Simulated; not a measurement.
Run report: AlInAs₂, geometry relaxation

System: AlInAs₂ (P-4m2, 4 atoms in the cell).
Method: DFT PBE, scalar-relativistic, plane waves, PAW, no spin polarisation.

The structure was made by swapping elements on the sites of another compound; it need not be a known phase. It belongs to a series of runs on one base structure; here: Sb -> As on all its sites, cell and atoms relaxed.

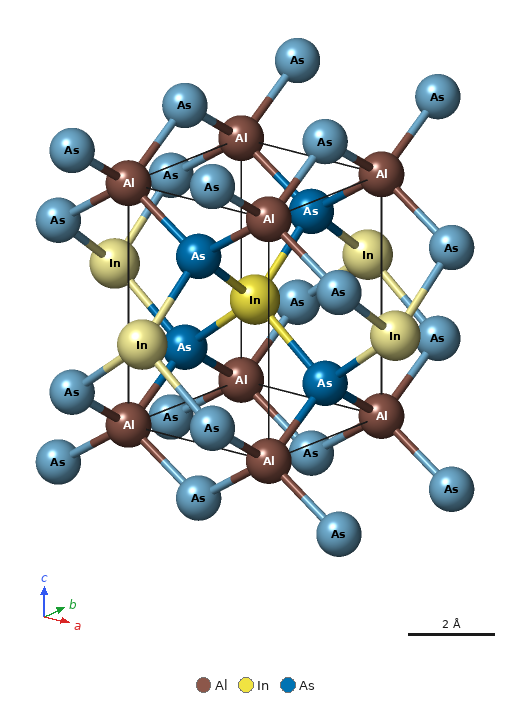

The starting structure (ball-and-stick view of the cell of the calculation, seen at an oblique angle; neighbours outside the cell are drawn fainter). Near neighbours in the crystal (not all of them lie inside the picture): Al has 4 As at 2.50 Å; In has 4 As at 2.65 Å; As has 2 Al at 2.50 Å and 2 In at 2.65 Å.

### Input
```yaml
crystal:
  lattice:
    - [4.2031541121, 0.0, 0.0]
    - [0.0, 4.2031541121, 0.0]
    - [0.0, 0.0, 5.9608999725]
  atoms:
    - { symbol: Al, position: [0.0, 0.0, 0.0] }
    - { symbol: In, position: [0.5, 0.5, 0.5] }
    - { symbol: As, position: [0.0, 0.5, 0.2282221363] }
    - { symbol: As, position: [0.5, 0.0, 0.7717778637] }
basis:
  ecutwfc: 420
kpoints:
  mp_grid: { grid: [8, 8, 6] }
hamiltonian:
  xc: pbe
scf:
  occupations: { method: gaussian, width: 0.02 }
output:
  forces: true
  stress: true
  eigenvalues: true
  write_density: true
  write_potential: true
  elf: true
  volumetric_format: npy
relax:
  adjacent_minimum: "off"
  f_tol: 0.01
  max_steps: 60
  cell: { stress_tol: 0.1 }
```

Machine: 1 thread of Intel Xeon (Granite Rapids), 64 GiB of memory available, shared host.

Launch command:
```bash
dft run input.yaml --threads 1 --pin off --max-ram 2560MiB --backend cpu --events-out ev --progress --plain --runs-dir out
```

### The program's output
```
Engine: dft, x86_64-unknown-linux-gnu
Pseudopotentials: kind: paw
Pseudopotential: Al, paw, valence charge 3, recommended cutoff 420 eV (normal), Al.paw
Pseudopotential: In, paw, valence charge 13, recommended cutoff 420 eV (normal), In.paw
Pseudopotential: As, paw, valence charge 15, recommended cutoff 420 eV (normal), As.paw
Functional definition: PBE
  parameter kappa = 0.804
  parameter beta = 0.06672455060314922
  exchange = pbe_x(kappa = kappa, mu = beta*pi^2/3)
  correlation = pbe_c(beta = beta)
Crystal: 4 atoms, lattice volume = 105.308 Å³
Basis set: ecut = 420 eV, 2007 PW (Γ), exchange–correlation on 60×60×80 points (8 copies of the dense FFT grid, shifted against one another)
Bands: 28, of which v1, the nominal top of the filled ones, is band 23 counted from 1 (22 counted from 0)
Symmetry: 8 space group operations
Space group: P-4m2 (ITA 115), of the structure as read, at distance tolerance 4.7e-5 Å
k-points: 60 of 384 (time reversal used)
Non-local potential: Al, projectors of the file, l = 0: 2, l = 1: 2, l = 2: 1
Non-local potential: In, projectors of the file, l = 0: 2, l = 1: 2, l = 2: 2, l = 3: 2
Non-local potential: As, projectors of the file, l = 0: 2, l = 1: 2, l = 2: 3, l = 3: 1
PAW form: soft (Blöchl's): semilocal exchange-correlation on the pseudo side does not see the compensation charge
PAW one-centre angular grid: Al, 110 points (default); XC on 64 Gauss nodes
PAW one-centre angular grid: In, 590 points (default); XC on 64 Gauss nodes
PAW one-centre angular grid: As, 590 points (default); XC on 64 Gauss nodes
Initial density: superposition of atomic densities (neutral atoms: chi_scale 0, normalization atom), corrected by the library's trained network
Initial wavefunctions: pseudopotential atomic-orbital guess
Functional: x = pbe(κ = 0.804, μ = 0.2195149727645171), c = pbe(β = 0.06672455060314922)
SCF iter   1: F=—  HF=-15849.024767 eV  |F-HF|=—  |Δ(HF+E_count)|=         —  Δρ=2.01e-3  dr2=8.44e-3  ethr=1.77e-3  ⟨swp⟩=7.1  Hψ=7740  notcnv=0
preconditioner: auto → Resta (q_TF=auto, 2.377 Å⁻¹)  ε∞=3.4  [insulator: Δε(μ)=0.465 eV  Ē_g=11.990 eV  σ=0.020 eV  W_gap=1.00  n_scr=28 (ndim 8)  ℏωp=18.5 eV  f_vac=0.054  D(μ)=0.00/eV (n_scr^D=0)  ε∞_Penn≈3.4]
SCF iter   2: F=—  HF=-15849.021297 eV  |F-HF|=—  |Δ(HF+E_count)|=   3.47e-3  Δρ=1.01e-3  dr2=1.90e-3  ethr=1.83e-5  ⟨swp⟩=2.0  Hψ=3180  notcnv=0  defer=59
SCF iter   3: F=—  HF=-15849.021013 eV  |F-HF|=—  |Δ(HF+E_count)|=   2.84e-4  Δρ=3.73e-4  dr2=1.99e-4  ethr=4.13e-6  ⟨swp⟩=2.0  Hψ=2638  notcnv=0  defer=59
SCF iter   4: F=—  HF=-15849.021017 eV  |F-HF|=—  |Δ(HF+E_count)|=   3.91e-6  Δρ=1.48e-4  dr2=3.44e-5  ethr=4.32e-7  ⟨swp⟩=3.0  Hψ=3305  notcnv=0  defer=59
SCF iter   5: F=—  HF=-15849.021121 eV  |F-HF|=—  |Δ(HF+E_count)|=   1.04e-4  Δρ=4.54e-5  dr2=3.37e-6  ethr=7.49e-8  ⟨swp⟩=3.0  Hψ=3001  notcnv=0  defer=59
SCF iter   6: F=—  HF=-15849.021125 eV  |F-HF|=—  |Δ(HF+E_count)|=   3.43e-6  Δρ=2.18e-5  dr2=4.14e-7  ethr=7.32e-9  ⟨swp⟩=2.0  Hψ=3000  notcnv=0  defer=59
SCF iter   7: F=-15849.021125 eV  HF=-15849.021125 eV  |F-HF|=4.64e-8  |Δ(HF+E_count)|=   4.90e-7  Δρ=4.00e-6  dr2=1.58e-8  ethr=2.17e-10  ⟨swp⟩=12.2  Hψ=12462  notcnv=0
SCF 1 converged in 7 iterations: F = -15849.021125 eV  dr2 = 1.58e-8
  greatest PAW one-centre occupation: 0.999 electrons in one spin orbital (limit 2), on the As atom at site 3 (counted from 0), in its partial waves of l = 2
relax step   1: F+E_penalty+E_count = -15849.02112523 eV  Δ(F+E_penalty+E_count) = +0.000e0 eV  max|allowed force component| = 5.378e-3 eV/Å  Δτ_max = 0.0000 Å  P = -0.047 GPa  Ω = 105.308 Å³  (7 SCF iters, dr2 threshold 1.00e-7 eV, accepted)
Initial density: handed on by an earlier stage of this run
Initial wavefunctions: pseudopotential atomic-orbital guess (no wavefunctions were taken with the density)
iter 1 solved again at ethr=2.93e-7 eV; its pass at ethr=3.10e-3 eV (dr2=1.35e-4 eV) is discarded
SCF iter   1: F=—  HF=-15849.021047 eV  |F-HF|=—  |Δ(HF+E_count)|=         —  Δρ=3.87e-6  dr2=1.33e-8  ethr=2.93e-7  ⟨swp⟩=2.7  Hψ=11505  notcnv=0
eigensolver tolerance schedule: the retry pair's looser diagonalisation over-reported the residual by 10142.31 of it (diagonalisation noise at 23.95 of the residual, at the tolerance the schedule requests for it); recorded, not acted on — ethr = c·dr2/N_el stays at c = 1.0e-1
preconditioner: auto → Resta (q_TF=auto, 2.377 Å⁻¹)  ε∞=3.4  [insulator: Δε(μ)=0.478 eV  Ē_g=11.988 eV  σ=0.020 eV  W_gap=1.00  n_scr=28 (ndim 8)  ℏωp=18.5 eV  f_vac=0.047  D(μ)=0.00/eV (n_scr^D=0)  ε∞_Penn≈3.4]
SCF iter   2: F=—  HF=-15849.021125 eV  |F-HF|=—  |Δ(HF+E_count)|=   7.80e-5  Δρ=2.75e-6  dr2=7.82e-9  ethr=2.89e-11  ⟨swp⟩=3.0  Hψ=3774  notcnv=0
SCF iter   3: F=—  HF=-15849.021125 eV  |F-HF|=—  |Δ(HF+E_count)|=   2.01e-8  Δρ=1.32e-6  dr2=2.09e-9  ethr=1.70e-11  ⟨swp⟩=2.0  Hψ=2154  notcnv=0
SCF iter   4: F=—  HF=-15849.021125 eV  |F-HF|=—  |Δ(HF+E_count)|=   8.98e-9  Δρ=3.18e-7  dr2=1.60e-10  ethr=4.54e-12  ⟨swp⟩=2.0  Hψ=2160  notcnv=0
SCF iter   5: F=-15849.021125 eV  HF=-15849.021125 eV  |F-HF|=1.82e-12  |Δ(HF+E_count)|=  3.77e-10  Δρ=1.10e-7  dr2=1.54e-11  ethr=1.00e-12  ⟨swp⟩=6.1  Hψ=7323  notcnv=0
SCF 2 converged in 5 iterations: F = -15849.021125 eV  dr2 = 1.54e-11
relax step   2: F+E_penalty+E_count = -15849.02112525 eV  Δ(F+E_penalty+E_count) = -1.355e-8 eV  max|allowed force component| = 5.395e-3 eV/Å  Δτ_max = 0.0000 Å  P = -0.046 GPa  Ω = 105.308 Å³  stress off target by 5.12e-2 GPa  SCF on the basis re-selected at this cell (its energy is not comparable with the rows above)  (5 SCF iters)
```

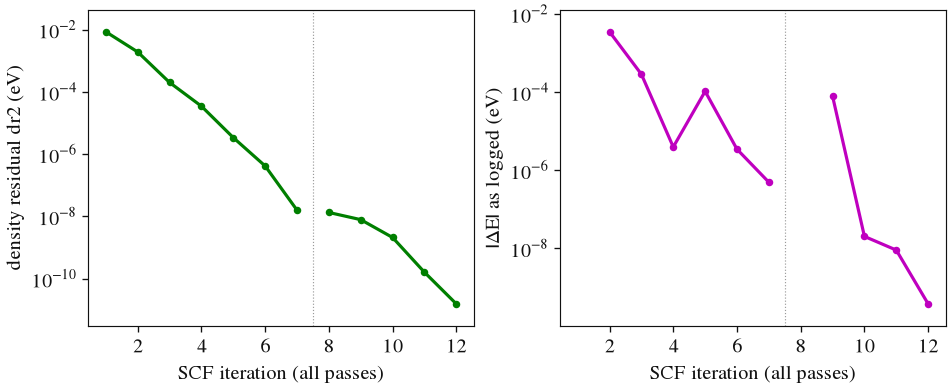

Convergence of the self-consistent field: density residual dr2 and size of the energy change against the SCF iteration. The dotted lines part the SCF passes of the relaxation: geometry steps, rejected trials and re-solves on a re-selected basis. The passes take 7 and 5 iterations.

```
basis re-selected at this cell: Δ(F+E_penalty+E_count) = -1.355e-8 eV, ΔP = +0.000 GPa vs the last step (what re-selecting the basis moved, of the pressure what is left beyond the Pulay correction that the steps carried, after the strain that the cell walked since its last selection, with what the two solves' SCF thresholds leave and, on support functions, any second-order correction that the steps lacked; it is no measure of the basis error at this ecutwfc). This SCF's stress stands 5.12e-2 GPa from its target on what of the cell is left free (relax.cell.stress_tol is 1.00e-1 GPa) and its largest allowed force component is 5.40e-3 eV/Å (relax.f_tol is 1.00e-2 eV/Å): within both
SCF converged after 5 iterations
Free energy (F): -15849.021125 eV
Harris-Foulkes:  -15849.021125 eV  (|F-HF|=1.82e-12)
Internal energy: -15849.021125 eV  (E = F + TS)
E sigma→0 (E₀):  -15849.021125 eV
Fermi energy:    6.924620 eV
--- Per-component energies (eV) ---
  E_band       = -602.592431
  E_kinetic    = 471.115658
  E_local      = -5576.074512  (includes V_loc(G=0)·N_el)
  E_nonlocal   = -963.462078
  E_hartree    = 2798.091245
  E_xc         = -412.461420
  E_vxc        = -285.513844  (∫ρ·V_xc dr)
  E_paw        = -8293.767356  (= ΣΔE_a)
  E_vpaw       = 155.159748  (= ΣTr[D̂ρ^β])
  E_aug_tail   = 0.000041  (compensation charges beyond the density's cutoff)
  E_ewald      = -3872.462702
  E_smearing   = -0.000000  (= −TS)
  E_closure    = -0.000000  (closes the sum)
  Σ components = -15849.021125   (vs F -15849.021125, Δ=0.00e0)
--- Forces (eV/Å), atoms counted from 1 ---
  atom   1  Al    -0.00000000     0.00000000     0.00000000
  atom   2  In    -0.00000000     0.00000000     0.00000000
  atom   3  As     0.00000000     0.00000000    -0.00539540
  atom   4  As     0.00000000     0.00000000     0.00539540
  max |Σ_I F_I| component: 6.33e-17 eV/Å
--- Stress (GPa, compression-positive) ---
       -0.043951       0.000000      -0.000000
        0.000000      -0.043951       0.000000
       -0.000000       0.000000      -0.051229
  P = ⅓ Tr σ = -0.0464 GPa (-0.464 kbar)
--- Band table (eV; the first three rows and the last of 60) ---
  k-point 0: bands = ["-28.0419", "-28.0419", "-28.0390", "-28.0387", "-28.0253", "-28.0253", "-28.0234", "-28.0228", "-28.0203", "-28.0202", "-7.5691", "-7.4434", "-7.4434", "-7.3850", "-7.3709", "-4.9555", "-3.1448", "1.1587", "4.4346", "4.4346", "6.3947", "6.6854", "6.6854", "7.1632", "8.4517", "8.7799", "10.7054", "10.7054"]
  k-point 1: bands = ["-28.0419", "-28.0419", "-28.0390", "-28.0387", "-28.0253", "-28.0253", "-28.0234", "-28.0228", "-28.0203", "-28.0202", "-7.5707", "-7.4436", "-7.4436", "-7.3843", "-7.3709", "-4.8694", "-3.3309", "1.4439", "4.5234", "4.5234", "5.5075", "6.4565", "6.4565", "7.9277", "8.6053", "9.0031", "10.4322", "11.0576"]
  k-point 2: bands = ["-28.0419", "-28.0419", "-28.0389", "-28.0388", "-28.0253", "-28.0253", "-28.0233", "-28.0229", "-28.0203", "-28.0202", "-7.5738", "-7.4440", "-7.4440", "-7.3829", "-7.3709", "-4.6198", "-3.7567", "2.1522", "4.3788", "4.7659", "4.7659", "5.9771", "5.9771", "8.4880", "9.0877", "9.6045", "9.8980", "11.9154"]
  k-point 59: bands = ["-28.0423", "-28.0418", "-28.0381", "-28.0381", "-28.0260", "-28.0250", "-28.0234", "-28.0234", "-28.0195", "-28.0195", "-7.5417", "-7.5417", "-7.4072", "-7.4051", "-7.3570", "-3.1029", "-3.1029", "1.3229", "1.4790", "3.6472", "3.8572", "3.9806", "3.9806", "10.9935", "10.9935", "10.9969", "11.6494", "11.7656"]
--- Relaxed structure (1 steps of the walk, 1 accepted, 1 SCFs on fresh bases) ---
  F+E_penalty+E_count = -15849.02112525 eV   max|allowed force component| = 5.395e-3 eV/Å   (the final SCF, on the basis selected at the relaxed cell)
  cell:  # Å, volume = 105.3083 Å³
    - [4.2031541121, 0.0, 0.0]
    - [0.0, 4.2031541121, 0.0]
    - [0.0, 0.0, 5.9608999725]
  atoms:
    - { symbol: Al, position: [0.0, 0.0, 0.0] }
    - { symbol: In, position: [0.5, 0.5, 0.5] }
    - { symbol: As, position: [0.0, 0.5, 0.22822213629999996] }
    - { symbol: As, position: [0.5, 0.0, 0.7717778637000001] }
```

### Trajectory as extended XYZ (Å, eV, eV/Å), 2 frames, from step=1 to step=2
```
4
Lattice="4.2032 0.0000 0.0000 0.0000 4.2032 0.0000 0.0000 0.0000 5.9609" Properties=species:S:1:pos:R:3:forces:R:3 step=1 energy=-15849.02112 pressure_GPa=-0.05
Al    0.0000    0.0000    0.0000    0.0000   0.0000   0.0000
In    2.1016    2.1016    2.9804    0.0000   0.0000   0.0000
As    0.0000    2.1016    1.3604    0.0000   0.0000  -0.0054
As    2.1016    0.0000    4.6005    0.0000   0.0000   0.0054
4
Lattice="4.2032 0.0000 0.0000 0.0000 4.2032 0.0000 0.0000 0.0000 5.9609" Properties=species:S:1:pos:R:3:forces:R:3 step=2 energy=-15849.02112 pressure_GPa=-0.05
Al    0.0000    0.0000    0.0000    0.0000   0.0000   0.0000
In    2.1016    2.1016    2.9804    0.0000   0.0000   0.0000
As    0.0000    2.1016    1.3604    0.0000   0.0000  -0.0054
As    2.1016    0.0000    4.6005    0.0000   0.0000   0.0054
```

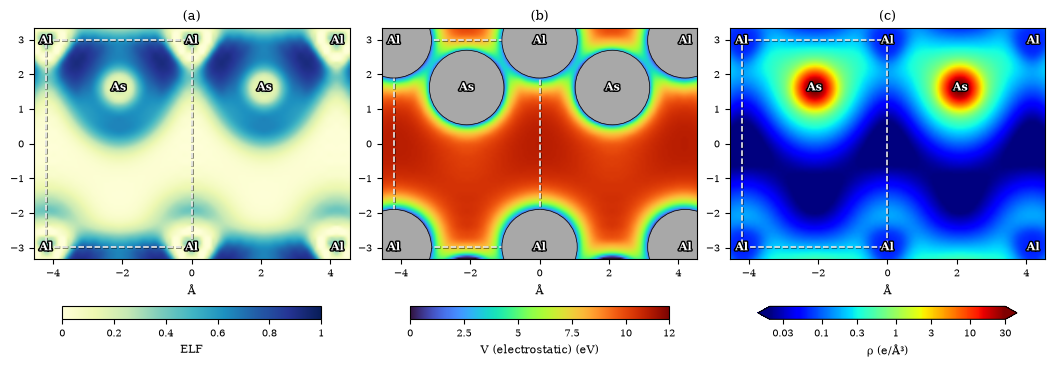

(a) ELF; (b) electrostatic potential energy of an electron; (c) valence electron density on the (010) plane of the conventional cell. Grey discs, where drawn, cover atomic cores. Atoms in the plane: Al and As. Al–As (2.50 Å): ρ at the midpoint is about 0.45 e/Å³; the ELF peaks at about 0.90 between the atoms, which marks localised, shared-pair bonding. Away from the nuclei the density in this plane falls to 0.01 e/Å³ at its lowest. Outside the cores the potential energy rises away from the atoms and is highest about 2.6 Å from the nearest atoms; outside the discs it spans about 10 eV, and its zero is arbitrary. In a PAW calculation such maps are meaningful between the atoms, not at the nuclei.

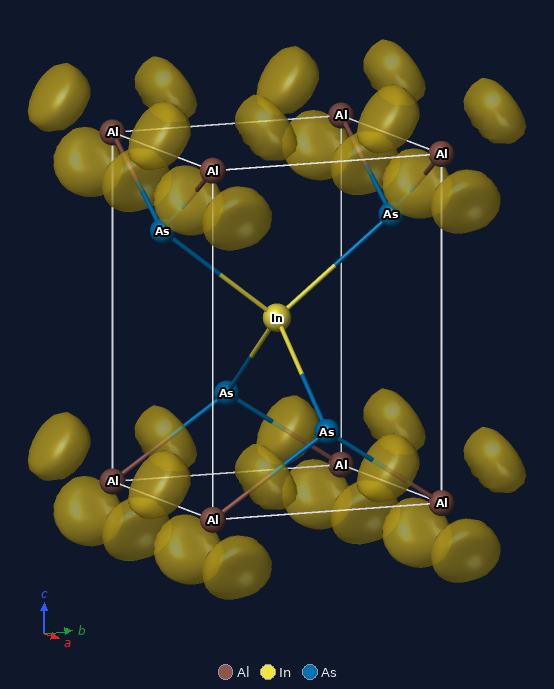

Isosurface of the ELF at 0.8 (yellow), seen slightly off an axis. Only the valence region is drawn (cores and ρ < 0.01 e/Å³ removed). Sticks mark near contacts. The outline is the cell set on symmetry axes. Values along some short contacts: In–As (2.65 Å): the ELF peaks at about 0.75 between the atoms (localised, shared-pair bonding).

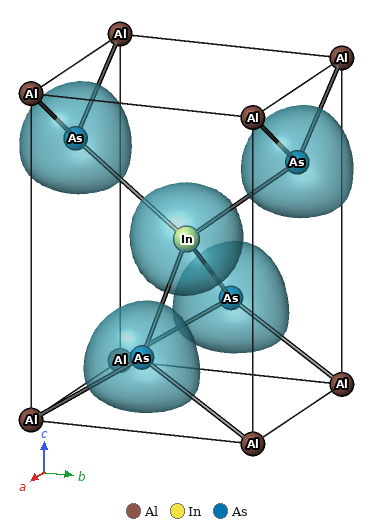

Isosurface of the valence pseudo-density at 0.5 e/Å³ (cyan), seen slightly off an axis. Sticks mark near contacts. The outline is the cell set on symmetry axes. At this value the density breaks into separate islands; it holds about 75 % of the electrons treated as valence (semicore included). It is pinched off along the Al–As (2.50 Å) and In–As (2.65 Å) contacts. On the grid the lowest density along these lines, outside the cores, is 0.33 e/Å³ (Al–As, 2.50 Å) and 0.39 e/Å³ (In–As, 2.65 Å).

### Key numbers

```json
{"quantity": "outcome", "value": "converged"}
{"quantity": "space group (tolerance 0.01 Å)", "value": "P-4m2 (115)"}
{"quantity": "electrons treated", "value": "46"}
{"quantity": "free energy", "value": "−15849.0211 eV"}
{"quantity": "Fermi energy", "value": "6.925 eV"}
{"quantity": "gap on the k-point mesh", "value": "0.48 eV"}
{"quantity": "pressure", "value": "−0.05 GPa"}
{"quantity": "final volume", "value": "105.31 Å³"}
{"quantity": "largest force (length of the vector) at the end", "value": "0.005 eV/Å"}
{"quantity": "final cell", "value": "a = 4.203 Å, b = 4.203 Å, c = 5.961 Å, α = 90.00°, β = 90.00°, γ = 90.00°"}
{"quantity": "wall time", "value": "16 s"}
{"quantity": "peak memory", "value": "0.46 GiB"}
```
